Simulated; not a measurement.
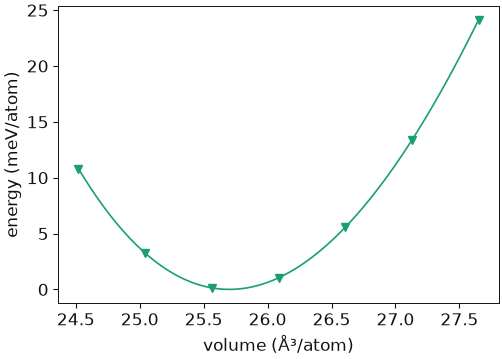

Plotted: energy against volume for PbS, space group Fm-3m (No. 225).

Structure:
```cif
data_structure
_symmetry_space_group_name_H-M 'P 1'
_symmetry_Int_Tables_number 1
_cell_length_a 4.1942
_cell_length_b 4.1942
_cell_length_c 4.1942
_cell_angle_alpha 60.000
_cell_angle_beta 60.000
_cell_angle_gamma 60.000
_cell_volume 52.17
loop_
_atom_site_label
_atom_site_type_symbol
_atom_site_fract_x
_atom_site_fract_y
_atom_site_fract_z
_atom_site_occupancy
Pb1 Pb 0.00000 0.00000 0.00000 1
S1 S 0.50000 0.50000 0.50000 1
```

Method: all-electron LAPW DFT, no spin polarisation; energies at scaled volumes of the given cell, shape and fractions fixed, counted from the fit's minimum, third-order Birch-Murnaghan fit. Level: PBEsol.

| setting | value |
| --- | --- |
| k mesh | 8×8×8 |
| occupations | Fermi–Dirac |
| smearing width | 0.05 eV |
| potentials | all electron LAPW, scalar relativistic |
| program settings | basis error eV/atom 0.0005 |

This calculation gives: equilibrium volume 25.70 Å³/atom and bulk modulus 59.1 GPa.

Now S is replaced by Te on all its sites, which gives TePb in the same structure. The second calculation uses k mesh 7×7×7. Predict the effect.

The equilibrium volume rises from 25.70 to 33.42 Å³/atom (+30 %) and the bulk modulus falls from 59.1 to 44.8 GPa (−24 %).

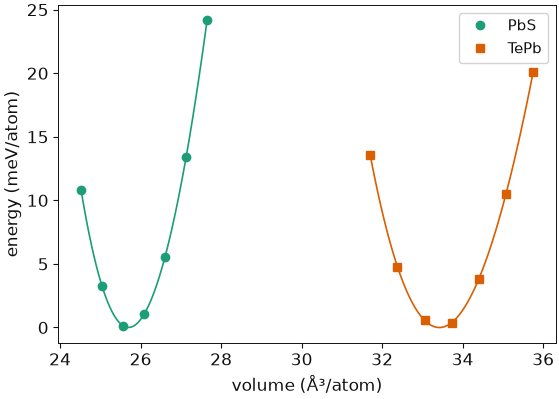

The two results together.

For both, limits of the calculation: spin-orbit coupling left out, heavy elements.

V0 and the bulk modulus come from third-order Birch–Murnaghan fits.

Time and hardware: of two timed runs behind this (PBEsol equation of state; inputs of 2 atoms), the shorter needed 61 s of wall time and the longer 91 s, on one thread of Arm Neoverse N1 or Arm Neoverse V2. The hosts were shared with other jobs. The program was a development build.
